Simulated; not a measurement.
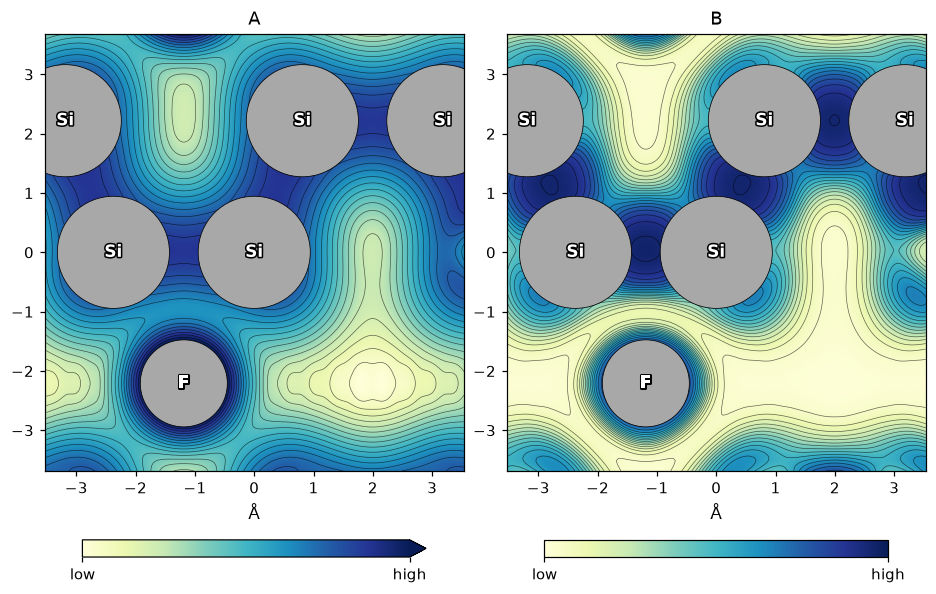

Si₁₂F (cell charge −1, with a compensating background) (cell with a defect): 2 fields on the (011̄) plane of the calculation cell, with unlabelled colour scales. Grey discs cover the atomic cores.

Theory: DFT PBE, scalar-relativistic, plane waves, PAW.

Match the panels to the quantities (electron localisation function and valence pseudo-density).

Panel A: valence pseudo-density. Panel B: electron localisation function. From the grid: Si–Si (2.36 Å): the density is about 0.57 e/Å³ at the midpoint; the ELF peaks at about 0.95 between the atoms (a shared electron pair). Si–F (2.51 Å): ρ at the midpoint is about 0.19 e/Å³; the ELF is about 0.15 at the midpoint; no shared electron pair shows on this line.

Run time: a run of the PBE relaxation behind this (13 atoms in its input) took 4.4 s of wall time on 4 threads of Arm Neoverse V2, with a peak memory of 0.53 GiB. The host was shared, and the program was a development build.
